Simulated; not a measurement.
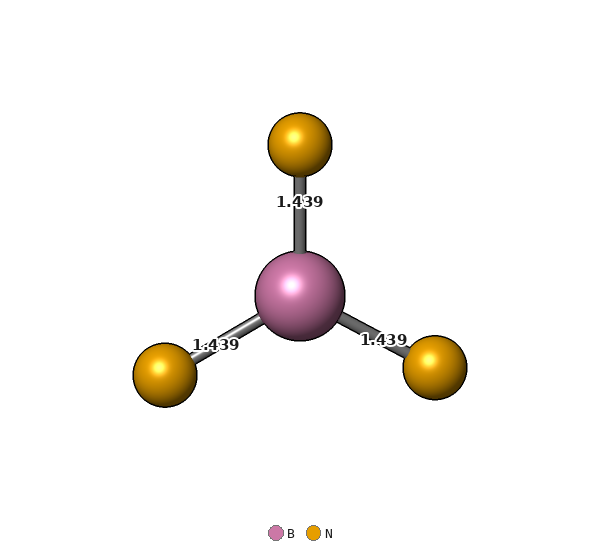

The surroundings of site B1 (at 0.333, 0.667, 0.250) in BN in space group P6_3/mmc, with bond lengths in Å.

Origin of the cell: coordinates from a relaxation at fixed volume with DFT PBE+D3(BJ), scalar-relativistic, plane waves, PAW.

```
CELL_PARAMETERS angstrom
2.49314 0.00000 0.00000
-1.24657 2.15912 0.00000
0.00000 0.00000 5.88263
ATOMIC_POSITIONS crystal
B 0.33333 0.66667 0.25000
B 0.66667 0.33333 0.75000
N 0.33333 0.66667 0.75000
N 0.66667 0.33333 0.25000
```

Bond valence s = exp((R0 − d)/b), R0 fitted to published crystal structures with b = 0.37 Å; R0 in Å: B3+–N 1.483.

Q: Calculate the bond-valence sum of B1 from the bonds drawn.

A: 3 × 1.126 = 3.38 v.u., against a formal valence of 3: overbonded (bonds short for this ion) by 0.38.

Q: And over the whole structure?

A:
```tsv
site	x, y, z	formal valence	bond-valence sum	difference
B1	0.333, 0.667, 0.250	+3	3.51	0.51
N1	0.333, 0.667, 0.750	−3	3.51	0.51
```

These sums include all anions within 5 Å. The global instability index (root mean square of the differences over all atoms) is 0.51 v.u.: above 0.2, which by the usual rule of thumb marks a strained structure, or a parameter that doesn't suit the bond. Cells relaxed with PBE tend to have slightly long bonds, which would lower such sums; a cell held at other lengths needn't follow.

A run of the PBE+D3(BJ) fixed-volume relaxation behind this (4 atoms in its input) took 16 s on one thread of Arm Neoverse N1. Command: `dft run input.yaml --threads 1 --pin off --max-ram 2560MiB --backend cpu --events-out ev --progress --plain --runs-dir out`. The host was shared with other jobs. The program was a development build.
